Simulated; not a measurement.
System: NbAgO₃, space group Pm-3m (No. 221).

The given structure:
```yaml
crystal:
  lattice:
    - [3.94989, 0.00000, 0.00000]
    - [0.00000, 3.94989, 0.00000]
    - [0.00000, 0.00000, 3.94989]
  atoms:
    - { symbol: Nb, position: [0.00000, 0.00000, 0.00000] }
    - { symbol: Ag, position: [0.50000, 0.50000, 0.50000] }
    - { symbol: O, position: [0.50000, 0.00000, 0.00000] }
    - { symbol: O, position: [0.00000, 0.50000, 0.00000] }
    - { symbol: O, position: [0.00000, 0.00000, 0.50000] }
```

How it was computed, with an electronic-structure code: perturbation theory at the zone centre of a relaxed insulator, optical modes (intensities summed over a level), dielectric tensors and Born charges, a negative frequency is imaginary, spin-unpolarised plane waves. Level: PBEsol.

periodic directions 3; potentials PAW; wave cutoff 420 eV; k mesh 6×6×6.

Describe the result: the infrared spectrum of the zone-centre phonons.

Three modes are imaginary, the softest at 184.4i cm⁻¹, so the structure is dynamically unstable. The strongest infrared line is at 499.2 cm⁻¹, and no other reaches 6 % of it.

```csv
frequency (cm⁻¹),degeneracy,infrared ((debye/Å)²/amu)
-184.4,3,235
56.2,3,0.436
100.7,3,0
499.2,3,116
```

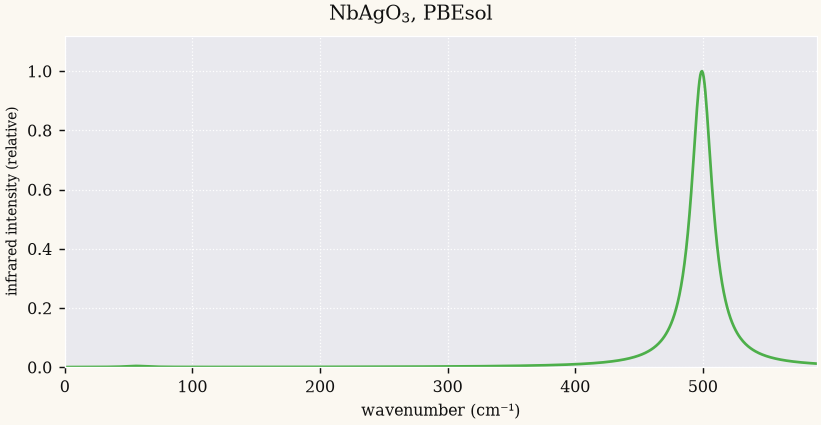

Lines are broadened by Lorentzians of 20 cm⁻¹ full width; the spectrum is scaled to its strongest line. These are zero-field (TO) frequencies; inactive modes don't show. Modes with imaginary frequency are left out of the spectrum.

Keep in mind: response not fully shown to be converged on the k mesh.

Run time: the PBEsol phonon run behind this took 45 s of wall time on 4 threads of Arm Neoverse V2, with a peak memory of 0.84 GiB. The command was `dft run input.yaml --threads 4 --pin off --max-ram 5529MiB --backend cpu --events-out ev --progress --plain --runs-dir out`. The host was shared, and the program was a development build.
